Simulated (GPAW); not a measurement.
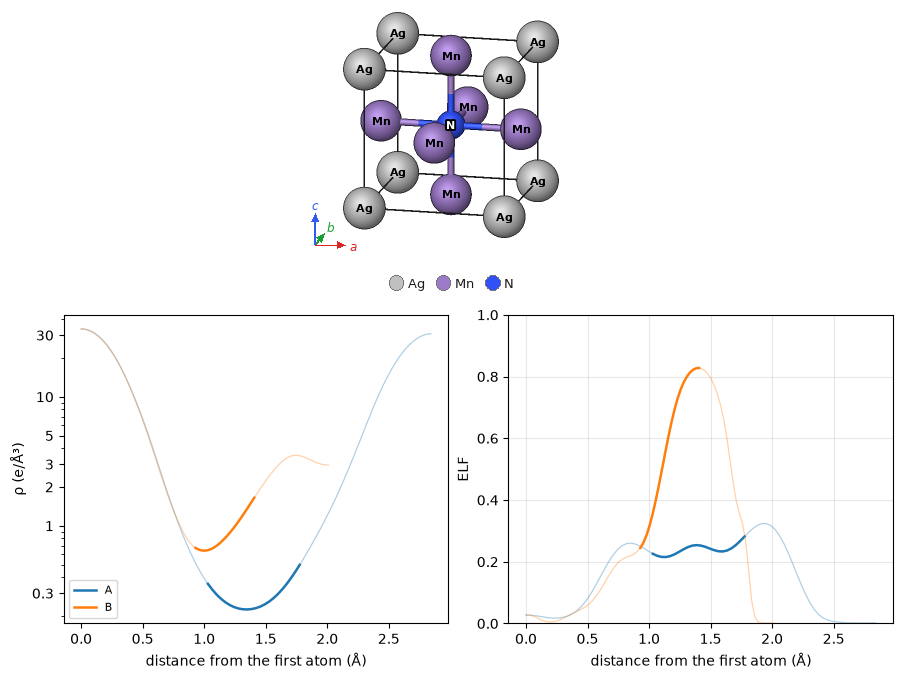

*Mn₃AgN. Valence electron density and ELF along straight lines between neighbouring atoms. Thin, pale parts lie inside the atomic spheres. The structure is drawn too.*

Space group Pm-3m; computed pressure about −2 GPa in this cell; spin-polarised.

Computed with Kohn-Sham DFT of a periodic cell, PBE, GPAW PAW data sets (gpaw-data 1.2.1) (GPAW 26.7.0).

In a PAW calculation such maps are meaningful between the atoms, not at the nuclei.

Which curve belongs to which contact (Mn–Ag and Mn–N)? The first atom named is at distance zero.

Curve A: Mn–Ag (2.84 Å): ρ is about 0.23 e/Å³ halfway; the ELF is about 0.25 at the midpoint (no localised pair shows between them). Curve B: Mn–N (2.01 Å): the density is about 0.64 e/Å³ at the midpoint; the ELF peaks at about 0.85 in the valence shell of N, 0.6 Å from its nucleus, and is about 0.30 at the midpoint.

Timing: the PBE band structure behind this (5 atoms in its input) took 11 min on one thread of Arm Neoverse V1. The host was shared, so the time is rough.
